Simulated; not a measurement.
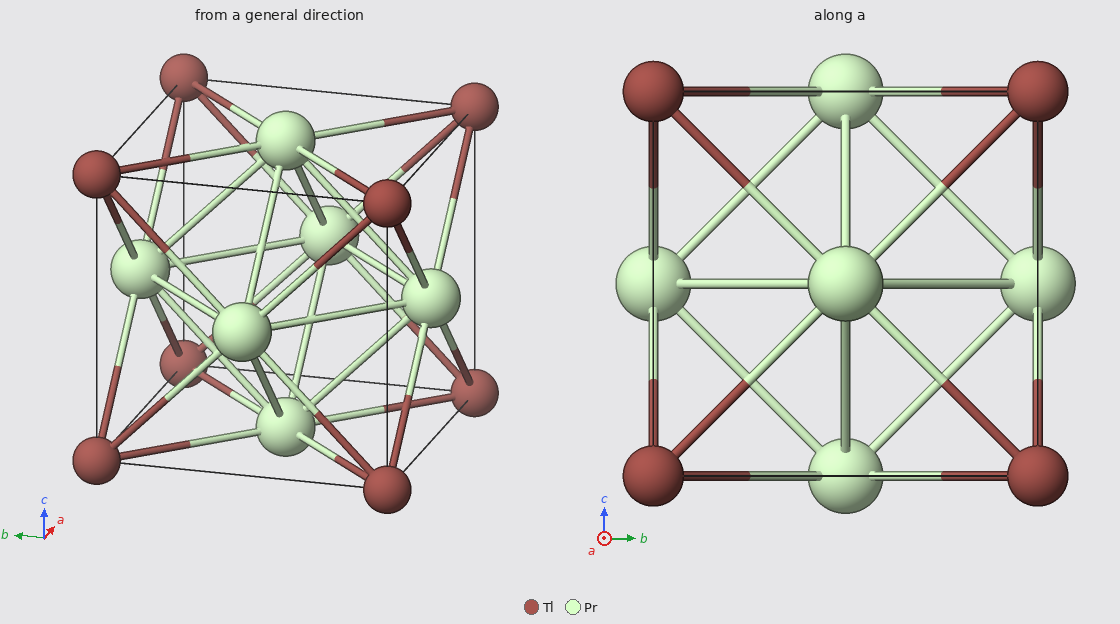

Structure drawing (ball-and-stick), viewed from a general direction and along the a axis. Atoms at the boundary of the conventional unit cell (the box) are drawn once for each face, edge or corner they touch.

> What composition does the cell have?

Pr3Tl. The cell holds 3 Pr, 1 Tl, counting shared atoms by their share.

> Which of the Bravais lattices applies?

Primitive cubic.

> Determine the space group.

Pm-3m (No. 221), with Tl on 1a and Pr on 3c.

> What is the name of this structure type?

Cu₃Au (L1₂) type.

> Describe the bonded network.

The bonds build a three-dimensional framework.

Shown is a structure as deposited in the Crystallography Open Database, scaled to 97.9 % of the listed volume, as it stood before any relaxation. It went into a calculation with the program.

Cost: the run behind this (4 atoms in its input) took 1.8 min on 2 threads (processor not recorded). The program was a development build.
